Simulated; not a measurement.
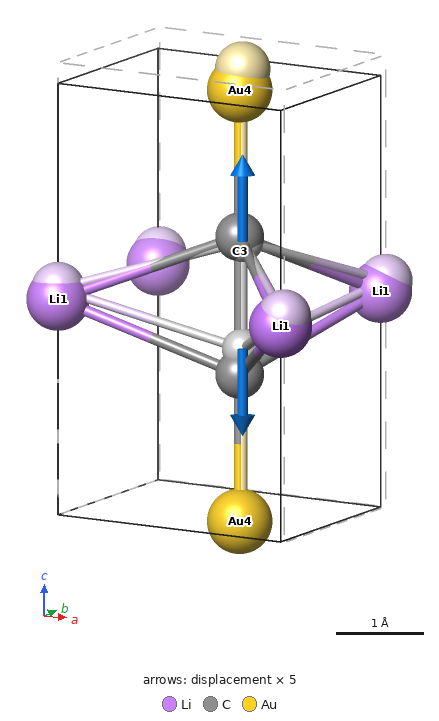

A symmetric starting cell of LiAuC2, drawn pale, and a changed version of it, drawn solid. The blue arrows show how the atoms are displaced (without the part that the change of the cell carries along), magnified 5 times. Besides, the cell is strained by −4.6 % along c and −1.6 % across it (volume −7.6 %). The picture is a ball-and-stick view of the cell of the calculation, seen slightly off an axis.

All numbers below come from DFT PBEsol, scalar-relativistic, plane waves, PAW. Settings: plane-wave cutoff 420 eV; k-point mesh 9 × 9 × 6; occupations gaussian; smearing width 0.02 eV; no spin polarisation.

How are the atoms displaced, and what does the calculation give?

Answer. The C atoms are displaced by 0.20 Å relative to the cell. No relaxation follows. The starting cell wasn't computed here and needn't be at equilibrium, so pressure and forces aren't due to the change alone. Some distances before and after: C–C 1.248 → 1.596 Å, Au–C 1.998 → 1.704 Å, C–Li 2.319 → 2.338 Å. The space group stays P-6m2 (No. 187). The pressure is 13.7 GPa (not all of it need come from the change, since the unchanged cell can be under pressure at this level too). The principal stresses (compression positive) are 40.9 GPa along c and 0.1 GPa across it. The largest forces, 17 eV/Å, act on 2 C atoms of the calculation's cell. The forces point straight back along the displacements (cosine −1.00).

Cost: the PBEsol single point behind this (4 atoms in its input) took 4.8 s on one thread (processor not recorded). The program was a development build.
